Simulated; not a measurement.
System: Ta₂O₅, space group P2/m (No. 10).

The given structure:
```yaml
crystal:
  lattice:
    - [3.83938, 0.00000, -0.02739]
    - [0.00000, 3.85982, 0.00000]
    - [-1.86453, 0.00000, 6.51732]
  atoms:
    - { symbol: Ta, position: [0.64637, 0.00000, 0.79215] }
    - { symbol: Ta, position: [0.35363, 0.00000, 0.20785] }
    - { symbol: O, position: [0.65055, 0.50000, 0.79907] }
    - { symbol: O, position: [0.34945, 0.50000, 0.20093] }
    - { symbol: O, position: [0.18550, 0.00000, 0.87029] }
    - { symbol: O, position: [0.81450, 0.00000, 0.12971] }
    - { symbol: O, position: [0.50000, 0.00000, 0.50000] }
```

How it was computed, with an electronic-structure code: biaxial strain in the xy plane and strain along z of a crystal, fractional coordinates fixed, by plane-wave density functional theory with PAW datasets, free energies less that of the undisturbed cell, pressure positive in compression. Level: PBEsol, no spin polarisation.

- wave cutoff: 420 eV
- k mesh: 8×8×4
- occupations: Gaussian
- smearing width: 0.05 eV
- k shift: (0, 0, 0) (mesh steps)
- start: relaxed

What does the calculation give for the map of the energy change and pressure over strain zz and strain xx = yy? The grid: strain zz −0.03, −0.015, 0, 0.015, 0.03 ; strain xx = yy −0.03, −0.015, 0, 0.015, 0.03.

At the origin the energy is lower than all eight neighbouring grid points, so a minimum lies at or close to the given structure. The energy change is least, 0.00 meV/atom, at strain zz of 0 and strain xx = yy of 0, and largest, 90.13 meV/atom, at strain zz of −0.03 and strain xx = yy of −0.03. Near the origin the softest direction lies along strain zz, turned by about 11° so that strain xx = yy takes the opposite sign; the curvature across the valley is 2.6 times that along it. The pressure is least, −17.11 GPa, at strain zz of 0.03 and strain xx = yy of 0.03, and largest, 26.01 GPa, at strain zz of −0.03 and strain xx = yy of −0.03.

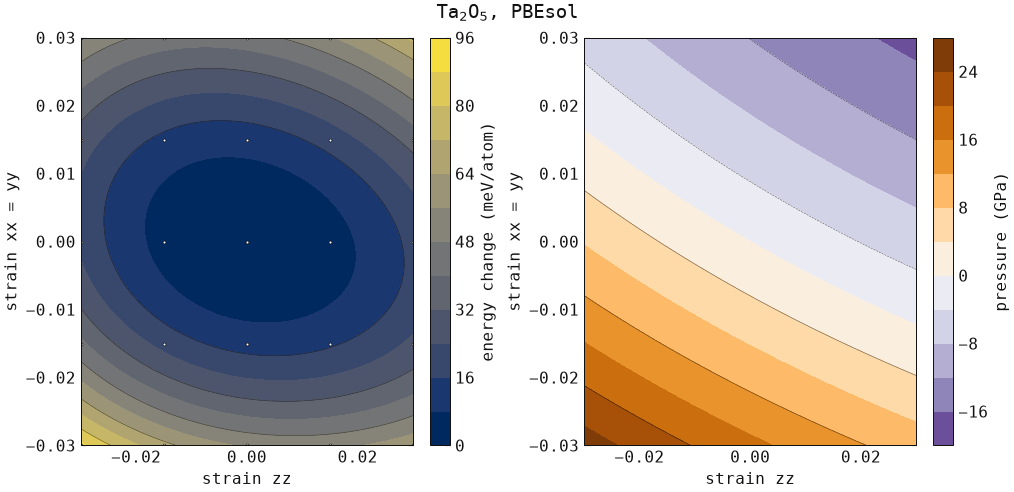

Time and hardware: 25 of the runs behind this (PBEsol single point; inputs of 7 atoms) needed 2.6 to 3.8 s of wall time each (median 2.9 s), on 2 threads of AMD EPYC 9R45 (Zen 5). Launch command: `dft run input.yaml --threads 2 --pin off --max-ram 5120MiB --backend cpu --events-out ev --progress --plain --runs-dir out`. The hosts were shared, so the times are rough. The program was a development build.
